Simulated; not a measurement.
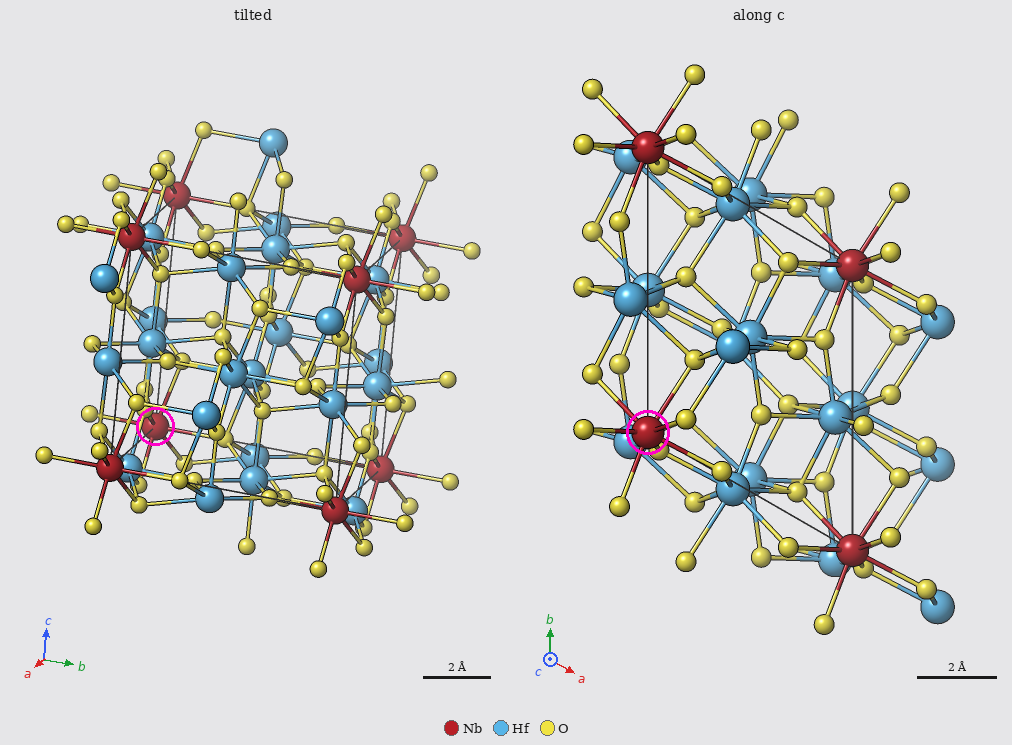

An orthographic ball-and-stick view of the structure, slightly off an axis and along the c axis. The cell (the run's own, in a reduced setting) is drawn as a box. Outside the box, the atoms bonded to those within are drawn.

Size of the cell: a = 6.698 Å, b = 7.244 Å, c = 7.244 Å, α = 90.63°, β = 116.29°, γ = 116.29°.

The bonds drawn are Hf–O up to 2.63 Å, Nb–O up to 2.99 Å (cut-off distances).

The composition is Hf$_{7}$NbO$_{16}$.

**What does the coordination shell of Hf look like?**

Seven O at about 2.0 to 2.2 Å. Some metal-metal contacts may not be counted.

**Describe the circled atom and its bonds.**

It is the only niobium atom in the cell, bonded to seven O at about 2.0 to 2.2 Å.

**Does the bonding give isolated units, chains, sheets or a framework?**

The bonds build a three-dimensional framework.

Provenance: a structure listed in the Materials Project, repeated into a supercell with a point defect put in. Earlier steps of the study may have refined or changed the cell and positions. A calculation with the program used it as input.

At this level of theory the cell isn't at rest (compressed, at 8 GPa), so its distances can differ from those at equilibrium, the more so the softer the solid.

Time and hardware: the run behind this (24 atoms in its input) took 2.7 min of wall time on 4 threads of Intel Xeon Platinum 8259CL (Skylake/Cascade Lake). The command was `dft run input.yaml --threads 4 --pin off --max-ram 8192MiB --backend cpu --events-out ev --progress --plain --runs-dir out`. The host was shared, so the time is rough. The program was a development build.
